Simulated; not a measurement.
ZnO (space group F-43m, No. 216): a calculation's input that goes back to an entry of the Crystallography Open Database (an earlier step may have relaxed or displaced it).

```
Zn O
1.0
     4.62900    0.00000    0.00000
     0.00000    4.62900    0.00000
     0.00000    0.00000    4.62900
Zn O
4 4
Direct
  0.00000 0.00000 0.00000
  0.00000 0.50000 0.50000
  0.50000 0.00000 0.50000
  0.50000 0.50000 0.00000
  0.25000 0.25000 0.25000
  0.25000 0.75000 0.75000
  0.75000 0.25000 0.75000
  0.75000 0.75000 0.25000
```

Bonds are taken as O–Zn below 2.3 Å. Atoms with one bond or none are removed and atoms with two bonds are replaced by edges, until no such atom is left.

Derive the underlying net.

The result is a uninodal 4-connected, three-periodic net: Zn and O are 4-connected nodes. It is the dia net, known from diamond, zinc blende and cristobalite. It is a single net, without interpenetration.

```json
{"node": "Zn and O", "links": "4", "point symbol": "6⁶", "coordination sequence": "4 12 24 42 64 92 124 162"}
```

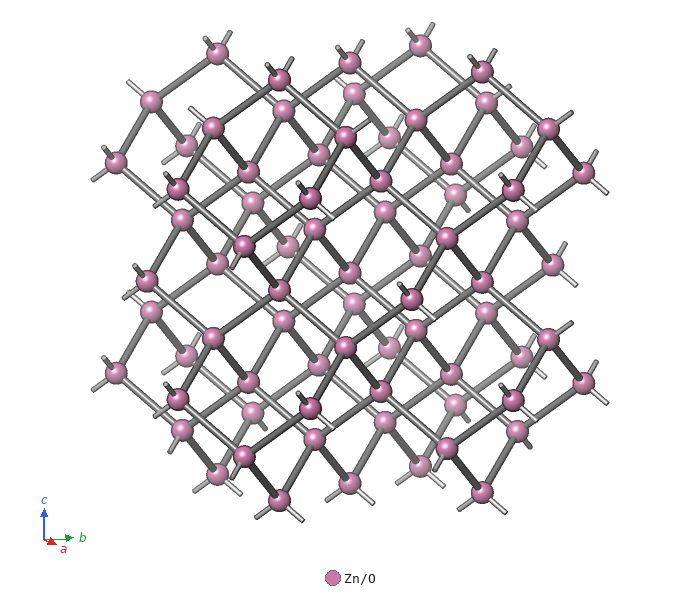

Nodes are coloured by topological kind. Edges to nodes outside the piece are drawn as stubs.

Time and hardware: the PBEsol single point behind this (2 atoms in its input) needed 6.1 s (wall time) on one thread of Arm Neoverse N1. Command: `dft run input.yaml --threads 1 --pin off --max-ram 1228MiB --backend cpu --events-out ev --progress --plain --runs-dir out`. The host was shared with other jobs. The program was a development build.
